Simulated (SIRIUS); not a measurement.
# MgTe (Fm-3m) in SIRIUS: reference runs

Aim: a first look at MgTe with PBEsol, on the cell as given, and energy against volume gives the equilibrium volume and stiffness.

Program: SIRIUS 7.12.0. These are calculated values, not measurements. Logs are shortened: lines on timing, memory, paths and dates and some standing lists are left out, and cuts for length are marked. The log counts tension as positive stress, the text compression.

## Step 1: Starting point

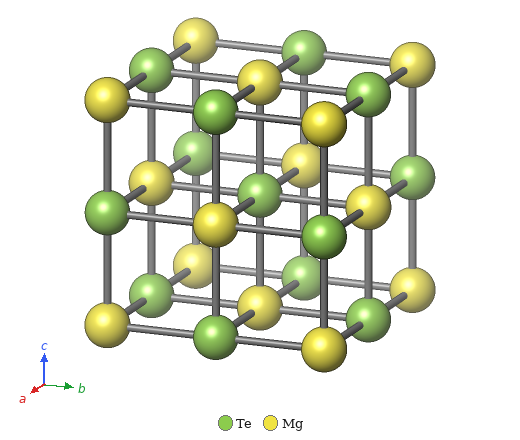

The structure, seen slightly off an axis (tellurium green, magnesium yellow).

The cell comes from a database or a generator and needn't be the stable form of this composition.

## Step 2: Single point, PBEsol

File sirius.json:

```json
{
  "control": {
    "processing_unit": "cpu",
    "std_evp_solver_name": "lapack",
    "gen_evp_solver_name": "lapack",
    "verbosity": 2,
    "print_forces": true,
    "ortho_rf": true,
    "use_second_variation": true,
    "rmt_max": 3.0,
    "num_bands_to_print": 24,
    "save_wf": true
  },
  "parameters": {
    "electronic_structure_method": "full_potential_lapwlo",
    "xc_functionals": ["XC_GGA_X_PBE_SOL", "XC_GGA_C_PBE_SOL"],
    "core_relativity": "dirac",
    "valence_relativity": "iora",
    "num_fv_states": 24,
    "smearing": "fermi_dirac",
    "smearing_width": 0.0018374661,
    "pw_cutoff": 20,
    "gk_cutoff": 3.41,
    "lmax_apw": 10,
    "lmax_rho": 8,
    "lmax_pot": 8,
    "num_mag_dims": 0,
    "auto_rmt": 0,
    "ngridk": [8, 8, 8],
    "shiftk": [0, 0, 0],
    "num_dft_iter": 80,
    "energy_tol": 1e-07,
    "density_tol": 1e-05,
    "use_symmetry": true
  },
  "settings": {"tol_ne": 1e-10},
  "iterative_solver": {"type": "exact"},
  "mixer": {"type": "anderson", "beta": 0.5, "max_history": 8},
  "unit_cell": {
    "lattice_vectors": [[0.0, 5.6170128999, 5.6170128999], [5.6170128999, 0.0, 5.6170128999], [5.6170128999, 5.6170128999, 0.0]],
    "atom_types": ["Mg", "Te"],
    "atom_files": {"Mg": "Mg.json", "Te": "Te.json"},
    "atoms": {"Mg": [[0.0, 0.0, 0.0]], "Te": [[0.5, 0.5, 0.5]]}
  }
}
```

File Mg.json:

```json
{
  "name": "magnesium",
  "symbol": "Mg",
  "number": 12,
  "mass": 24.305,
  "rmin": 1e-06,
  "rmt": 2.29,
  "nrmt": 800,
  "rinf": 17.32,
  "core": "1s",
  "valence": [
    {"basis": [{"enu": -0.03, "dme": 0, "n": 0, "auto": 0}, {"enu": -0.03, "dme": 1, "n": 0, "auto": 0}]},
    {"l": 0, "n": 1, "basis": [{"enu": 0.07, "dme": 0, "n": 0, "auto": 0}]},
    {"l": 1, "n": 2, "basis": [{"enu": 0.07, "dme": 0, "n": 0, "auto": 0}]},
    {"l": 2, "n": 3, "basis": [{"enu": 0.07, "dme": 0, "n": 0, "auto": 0}]},
    {"l": 3, "n": 4, "basis": [{"enu": 0.07, "dme": 0, "n": 0, "auto": 0}]}
  ],
  "lo": [
    {"l": 0, "basis": [{"enu": 0.07, "dme": 0, "n": 0, "auto": 0}, {"enu": 0.07, "dme": 1, "n": 0, "auto": 0}]},
    {
      "l": 0,
      "basis": [{"enu": -2.6661, "dme": 0, "n": 2, "auto": 1}, {"enu": -2.6661, "dme": 1, "n": 2, "auto": 1}]
    },
    {
      "l": 0,
      "basis": [{"enu": -2.6661, "dme": 1, "n": 2, "auto": 1}, {"enu": 0.07, "dme": 0, "n": 0, "auto": 0}]
    },
    {"l": 0, "basis": [{"enu": 0.07, "dme": 0, "n": 0, "auto": 0}, {"enu": 3.121, "dme": 0, "n": 0, "auto": 0}]},
    {"l": 1, "basis": [{"enu": 0.07, "dme": 0, "n": 0, "auto": 0}, {"enu": 0.07, "dme": 1, "n": 0, "auto": 0}]},
    {
      "l": 1,
      "basis": [{"enu": -1.4716, "dme": 0, "n": 2, "auto": 1}, {"enu": -1.4716, "dme": 1, "n": 2, "auto": 1}]
    },
    {
      "l": 1,
      "basis": [{"enu": -1.4716, "dme": 1, "n": 2, "auto": 1}, {"enu": 0.07, "dme": 0, "n": 0, "auto": 0}]
    },
    {"l": 1, "basis": [{"enu": 0.07, "dme": 0, "n": 0, "auto": 0}, {"enu": 3.5787, "dme": 0, "n": 0, "auto": 0}]},
    {"l": 2, "basis": [{"enu": 0.07, "dme": 0, "n": 0, "auto": 0}, {"enu": 0.07, "dme": 1, "n": 0, "auto": 0}]},
    {"l": 2, "basis": [{"enu": 0.07, "dme": 1, "n": 0, "auto": 0}, {"enu": 0.07, "dme": 2, "n": 0, "auto": 0}]},
    {"l": 2, "basis": [{"enu": 0.07, "dme": 0, "n": 0, "auto": 0}, {"enu": 3.0448, "dme": 0, "n": 0, "auto": 0}]},
    {"l": 3, "basis": [{"enu": 0.07, "dme": 0, "n": 0, "auto": 0}, {"enu": 0.07, "dme": 1, "n": 0, "auto": 0}]}
  ],
  "free_atom": [... radial grid and density of the free atom, the start of the SCF ...]
}
```

File Te.json:

```json
{
  "name": "tellurium",
  "symbol": "Te",
  "number": 52,
  "mass": 127.6,
  "rmin": 1e-06,
  "rmt": 2.54,
  "nrmt": 800,
  "rinf": 14.28,
  "core": "1s2s2p3s3p3d",
  "valence": [
    {"basis": [{"enu": -0.03, "dme": 0, "n": 0, "auto": 0}, {"enu": -0.03, "dme": 1, "n": 0, "auto": 0}]},
    {"l": 0, "n": 1, "basis": [{"enu": -0.0491, "dme": 0, "n": 0, "auto": 0}]},
    {"l": 1, "n": 2, "basis": [{"enu": 0.07, "dme": 0, "n": 0, "auto": 0}]},
    {"l": 2, "n": 3, "basis": [{"enu": 0.07, "dme": 0, "n": 0, "auto": 0}]},
    {"l": 3, "n": 4, "basis": [{"enu": 0.07, "dme": 0, "n": 0, "auto": 0}]}
  ],
  "lo": [
    {
      "l": 0,
      "basis": [{"enu": -0.0491, "dme": 0, "n": 0, "auto": 0}, {"enu": -0.0491, "dme": 1, "n": 0, "auto": 0}]
    },
    {
      "l": 0,
      "basis": [{"enu": -5.7139, "dme": 0, "n": 4, "auto": 1}, {"enu": -5.7139, "dme": 1, "n": 4, "auto": 1}]
    },
    {
      "l": 0,
      "basis": [{"enu": -5.7139, "dme": 1, "n": 4, "auto": 1}, {"enu": -0.0491, "dme": 0, "n": 0, "auto": 0}]
    },
    {
      "l": 0,
      "basis": [{"enu": -0.0491, "dme": 0, "n": 0, "auto": 0}, {"enu": 2.4309, "dme": 0, "n": 0, "auto": 0}]
    },
    {"l": 1, "basis": [{"enu": 0.07, "dme": 0, "n": 0, "auto": 0}, {"enu": 0.07, "dme": 1, "n": 0, "auto": 0}]},
    {
      "l": 1,
      "basis": [{"enu": -3.896, "dme": 0, "n": 4, "auto": 1}, {"enu": -3.896, "dme": 1, "n": 4, "auto": 1}]
    },
    {"l": 1, "basis": [{"enu": -3.896, "dme": 1, "n": 4, "auto": 1}, {"enu": 0.07, "dme": 0, "n": 0, "auto": 0}]},
    {"l": 1, "basis": [{"enu": 0.07, "dme": 0, "n": 0, "auto": 0}, {"enu": 2.922, "dme": 0, "n": 0, "auto": 0}]},
    {"l": 2, "basis": [{"enu": 0.07, "dme": 0, "n": 0, "auto": 0}, {"enu": 0.07, "dme": 1, "n": 0, "auto": 0}]},
    {
      "l": 2,
      "basis": [{"enu": -1.2402, "dme": 0, "n": 4, "auto": 1}, {"enu": -1.2402, "dme": 1, "n": 4, "auto": 1}]
    },
    {
      "l": 2,
      "basis": [{"enu": -1.2402, "dme": 1, "n": 4, "auto": 1}, {"enu": 0.07, "dme": 0, "n": 0, "auto": 0}]
    },
    {"l": 2, "basis": [{"enu": 0.07, "dme": 0, "n": 0, "auto": 0}, {"enu": 3.294, "dme": 0, "n": 0, "auto": 0}]},
    {"l": 3, "basis": [{"enu": 0.07, "dme": 0, "n": 0, "auto": 0}, {"enu": 0.07, "dme": 1, "n": 0, "auto": 0}]},
    {"l": 3, "basis": [{"enu": 0.07, "dme": 0, "n": 0, "auto": 0}, {"enu": 2.767, "dme": 0, "n": 0, "auto": 0}]}
  ],
  "free_atom": [... radial grid and density of the free atom, the start of the SCF ...]
}
```

File sirius_start.json:

```json
{
  "control": {
    "processing_unit": "cpu",
    "std_evp_solver_name": "lapack",
    "gen_evp_solver_name": "lapack",
    "verbosity": 1,
    "print_forces": false,
    "ortho_rf": true,
    "use_second_variation": true,
    "rmt_max": 3.0,
    "num_bands_to_print": 24,
    "save_wf": false
  },
  "parameters": {
    "electronic_structure_method": "full_potential_lapwlo",
    "xc_functionals": ["XC_LDA_X", "XC_LDA_C_PW"],
    "core_relativity": "dirac",
    "valence_relativity": "iora",
    "num_fv_states": 24,
    "smearing": "fermi_dirac",
    "smearing_width": 0.0055123983,
    "pw_cutoff": 20,
    "gk_cutoff": 2.72,
    "lmax_apw": 10,
    "lmax_rho": 8,
    "lmax_pot": 8,
    "num_mag_dims": 0,
    "auto_rmt": 0,
    "ngridk": [3, 3, 3],
    "shiftk": [0, 0, 0],
    "num_dft_iter": 30,
    "energy_tol": 0.01,
    "density_tol": 0.05,
    "use_symmetry": true
  },
  "settings": {"tol_ne": 1e-10},
  "iterative_solver": {"type": "exact"},
  "mixer": {"type": "anderson", "beta": 0.5, "max_history": 8},
  "unit_cell": {
    "lattice_vectors": [[0.0, 5.6170128999, 5.6170128999], [5.6170128999, 0.0, 5.6170128999], [5.6170128999, 5.6170128999, 0.0]],
    "atom_types": ["Mg", "Te"],
    "atom_files": {"Mg": "Mg.json", "Te": "Te.json"},
    "atoms": {"Mg": [[0.0, 0.0, 0.0]], "Te": [[0.5, 0.5, 0.5]]}
  }
}
```

Potentials or basis: all-electron FP-LAPW, apw+lo standard.

Command:

```sh
$ OMP_NUM_THREADS=1 sirius.scf --input=sirius_start.json --output=start.json
$ OMP_NUM_THREADS=1 sirius.scf --input=sirius.json --output=output.json --task=1
```

What it wrote:

```text
[info] SIRIUS version : 7.12.0
[info] number of MPI ranks           : 1
[info] MPI grid                      : 1 1
[info] maximum number of OMP threads : 1
[fft] FFT context for density and potential
[fft] =====================================
[fft]   plane wave cutoff                     : 20
[fft]   grid size                             : 54 54 54   total : 157464
[fft]   grid limits                           : -26 27   -26 27   -26 27
[fft]   number of G-vectors within the cutoff : 47831
[fft]   number of G-shells                    : 1252
[fft] FFT context for coarse grid
[fft] =====================================
[fft]   plane wave cutoff                     : 6.82
[fft]   grid size                             : 20 20 20   total : 8000
[fft]   grid limits                           : -9 10   -9 10   -9 10
[fft]   number of G-vectors within the cutoff : 1917
[fft]   number of G-shells                    : 75
[unit cell] lattice vectors
[unit cell]   a1 :       0.0000000000      5.6170128999      5.6170128999
[unit cell]   a2 :       5.6170128999      0.0000000000      5.6170128999
[unit cell]   a3 :       5.6170128999      5.6170128999      0.0000000000
[unit cell] reciprocal lattice vectors
[unit cell]   b1 :      -0.5592995262      0.5592995262      0.5592995262
[unit cell]   b2 :       0.5592995262     -0.5592995262      0.5592995262
[unit cell]   b3 :       0.5592995262      0.5592995262     -0.5592995262
[unit cell] unit cell volume :       354.44288224 [a.u.^3]
[unit cell] 1/sqrt(omega)    :         0.05311618
[unit cell] MT volume        :       118.94510866 (33.56%)
[unit cell] IT volume        :       235.49777358 (66.44%)
[unit cell] number of atom types : 2
[unit cell] type id : 0 symbol : Mg mt_radius :   2.290000 num_atoms : 1
[unit cell] type id : 1 symbol : Te mt_radius :   2.540000 num_atoms : 1
[unit cell] total number of atoms : 2
[unit cell] number of symmetry classes : 2
[unit cell] atom id  type id  class id             position                      vector_field
[unit cell] ------------------------------------------------------------------------------------------
[unit cell]      0        0        0      0.00000   0.00000   0.00000      0.00000   0.00000   0.00000
[unit cell]      1        1        1      0.50000   0.50000   0.50000      0.00000   0.00000   0.00000
[unit cell] atom id         position (Cartesian, a.u.)
[unit cell] ---------------------------------------------
[unit cell]      0       0.000000    0.000000    0.000000
[unit cell]      1       5.617013    5.617013    5.617013
[... 365 lines left out ...]
[diagonalize] ik:   28   -5.658230   -3.823765   -3.823765   -3.823765   -2.628129   -1.413171   -1.413171   -1.413165   -1.157619   -1.157589   -1.157141   -1.157141   -1.157085   -0.210467    0.035692    0.035692    0.054177    0.275224    0.348454    0.388899    0.388899    0.554764    0.554764    0.625516
[generate_core_charge_density] atom class : 0
[generate_core_charge_density]   n,l,k : 1 0 1  energy :         -45.88554335
[generate_core_charge_density] atom class : 1
[generate_core_charge_density]   n,l,k : 1 0 1  energy :       -1160.63470411
[generate_core_charge_density]   n,l,k : 2 0 1  energy :        -177.63755248
[generate_core_charge_density]   n,l,k : 2 1 1  energy :        -166.43431475
[generate_core_charge_density]   n,l,k : 2 1 2  energy :        -156.35347131
[generate_core_charge_density]   n,l,k : 3 0 1  energy :         -35.05138909
[generate_core_charge_density]   n,l,k : 3 1 1  energy :         -30.44418249
[generate_core_charge_density]   n,l,k : 3 1 2  energy :         -28.56525285
[generate_core_charge_density]   n,l,k : 3 2 2  energy :         -20.43168770
[generate_core_charge_density]   n,l,k : 3 2 3  energy :         -20.03856875
[... 23 lines left out ...]
[find] valence_eval_sum               :     -59.48105157
[find] core_eval_sum                  :   -4173.60499558
[find] kinetic energy                 :    7381.47393778
[find] enuc                           :   -8503.19641004
[find] <rho|V^{XC}>                   :    -248.69258203
[find] <rho|E^{XC}>                   :    -189.26290576
[find] <mag|B^{XC}>                   :       0.00000000
[find] <rho|V^{H}>                    :  -11365.86740289
[find] smearing (-TS)                 :      -0.00000616
[find] SCF correction                 :       0.00001370
[find] Total energy                   :   -6993.91906577 (Ha),  -13987.83813154 (Ry)
[find] Free energy (E-TS)             :   -6993.91907193 (Ha),  -13987.83814385 (Ry)
[find] band gap (eV)                  :       0.44176329
[find] Efermi                         :       0.16665937
[find] iteration : 7, RMS (target) : 6.7829e-07 (1.0000e-05) , energy difference (target) : -1.3452e-08 (1.0000e-07)
[find] converged after 8 SCF iterations!
[find] Charges and magnetic moments
[find] --------------------------------------------------------------------------------
[find] atom      charge    core leakage
[find] --------------------------------------------------------------------------------
[find]    0   10.471355    0.000000e+00
[find]    1   49.905519    8.382046e-12
[find] total core leakage    : 8.38204557e-12
[find] interstitial charge   : 3.623124
[find] total charge          : 63.999998
[find] Energy
[find] --------------------------------------------------------------------------------
[find] valence_eval_sum               :     -59.48105157
[find] core_eval_sum                  :   -4173.60499558
[find] kinetic energy                 :    7381.47393778
[find] enuc                           :   -8503.19641004
[find] <rho|V^{XC}>                   :    -248.69258203
[find] <rho|E^{XC}>                   :    -189.26290576
[find] <mag|B^{XC}>                   :       0.00000000
[find] <rho|V^{H}>                    :  -11365.86740289
[find] smearing (-TS)                 :      -0.00000616
[find] SCF correction                 :       0.00001370
[find] Total energy                   :   -6993.91906577 (Ha),  -13987.83813154 (Ry)
[find] Free energy (E-TS)             :   -6993.91907193 (Ha),  -13987.83814385 (Ry)
[find] band gap (eV)                  :       0.44176329
[find] Efermi                         :       0.16665937
[ground_state]
[ground_state] ==== total Forces in Ha/bohr =====
[ground_state] atom:    0, force:       0.0000000      0.0000000      0.0000000
[ground_state] atom:    1, force:       0.0000000      0.0000000      0.0000000
[ground_state] ==== contribution from density =====
[ground_state] atom:    0, force:       0.0000000      0.0000000      0.0000000
[ground_state] atom:    1, force:       0.0000000      0.0000000      0.0000000
[ground_state] ==== contribution from Hartree potential =====
[ground_state] atom:    0, force:       0.0000000      0.0000000      0.0000000
[ground_state] atom:    1, force:       0.0000000      0.0000000      0.0000000
[ground_state] ==== contribution from IBS =====
[ground_state] atom:    0, force:       0.0000000      0.0000000      0.0000000
[ground_state] atom:    1, force:       0.0000000      0.0000000      0.0000000
```

Wall time 56 s (1 thread of Arm Neoverse V1, shared host); peak memory 0.47 GiB.

What came out:

| Quantity | Value |
| --- | --- |
| Free energy | -190314.2332 eV |
| Band gap on the k mesh | 0.44 eV, indirect (least direct gap 2.12 eV) |
| All electrons inside the program's atomic spheres | Te 49.91; Mg 10.47 (radii Mg 2.29, Te 2.54 bohr) |

Levels at points of the mesh, in eV from the valence-band top:
```
           k point  band 15  band 16  band 17  band 18  band 19  band 20
(0.00, 0.00, 0.00)     0.00     0.00     0.00     2.12     5.99     5.99
(0.50, 0.00, 0.00)    -4.87    -0.52    -0.52     3.10     4.44     4.44
(0.50, 0.50, 0.00)    -4.11    -1.83    -1.83     0.44     3.02    10.01
```

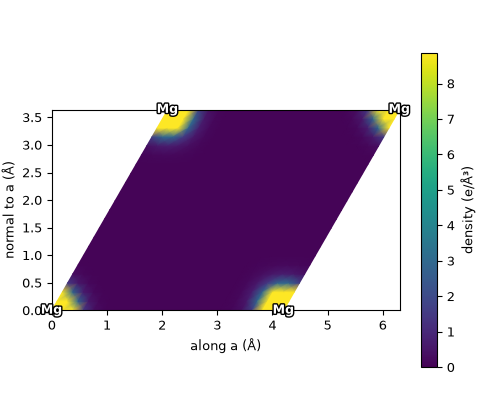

Electron density as the program wrote it (all-electron density) in the ac plane at y = 0.000 (fractional), which holds Mg.

Caveat: spin-orbit coupling is left out, which moves the levels of the heavy elements. A k mesh can miss the band edges.

(Continued in part 2 of 3.)
